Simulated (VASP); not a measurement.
System: zincblende InP, space group F-43m, 2 atoms in the primitive cell.

```xyz
2
Lattice="0.0000 2.9789 2.9789 2.9789 0.0000 2.9789 2.9789 2.9789 0.0000" Properties=species:S:1:pos:R:3 pbc="T T T"
In    0.0000    0.0000    0.0000
P     1.4895    1.4895    1.4895
```

Level of theory: PBE, VASP PAW PBE potentials, release 64 (In_d, P), no spin polarisation, no spin-orbit coupling, 10×10×10 k mesh, 520 eV cutoff, Gaussian smearing of 0.02 eV; code VASP 6.6.1.

Predict the main features of the band structure. The path is Γ–X–W–K–Γ–L–U–W–L–K|U–X.

A semiconductor. The gap along this path is 0.44 eV and direct: both edges lie at Γ. Three bands meet at the valence-band top at Γ: it is triply degenerate (spin aside). The direct gaps are 2.28 eV at L, 4.18 eV at K and 4.00 eV at X.

Spin-orbit coupling is left out, which matters for In. LDA, GGA and most meta-GGA functionals understate gaps. The cell was derived from a database entry in an earlier step, so it needn't be the measured one.

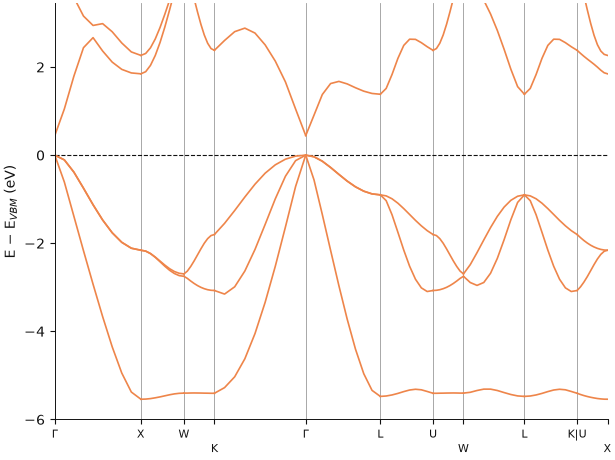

Band structure. Energies are counted from the top of the valence band.

Time and hardware: the PBE band structure behind this (2 atoms in its input) took 41 s on one MPI rank of AMD EPYC 9R14 (Zen 4). The command was `mpirun -np 1 vasp_std > vasp.out`. The host was shared with other jobs, which can slow a run.
